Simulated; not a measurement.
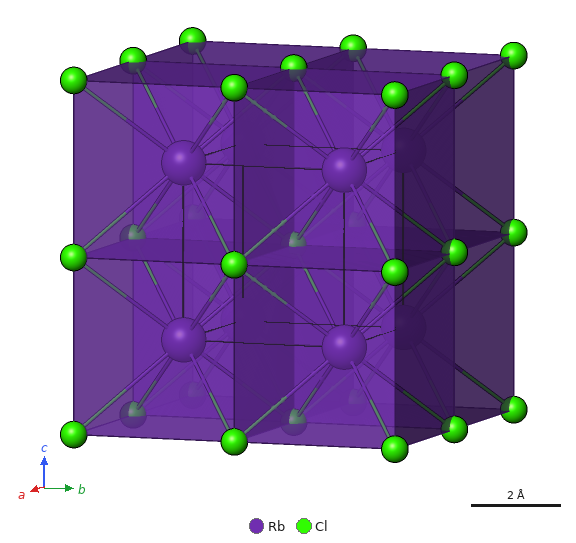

The image is a polyhedral drawing of a crystal, viewed slightly off an axis. The lines enclose the conventional unit cell; boundary atoms appear with their images. A few atoms beyond the faces are included.

Describe the crystal.

Chemical formula RbCl. The space group is P4/mmm (No. 123); the lattice is primitive tetragonal. Counting shared atoms by their share gives 1 Rb, 1 Cl, or 2 atoms. The polyhedra are RbCl8 cubes; they share corners, edges and faces. Around each Rb lie eight Cl in a cubic arrangement at about 3.4 Å. Each Cl has eight Rb in a cubic arrangement at about 3.4 Å. The bonds build a three-dimensional framework.

The structure comes from a structure listed in the Materials Project. Later steps of the study changed the cell or its atoms. It went into a calculation with the program.

The run behind this (2 atoms in its input, 3 SCF iterations) needed 4.7 s on one thread (processor not recorded). The program was a development build.
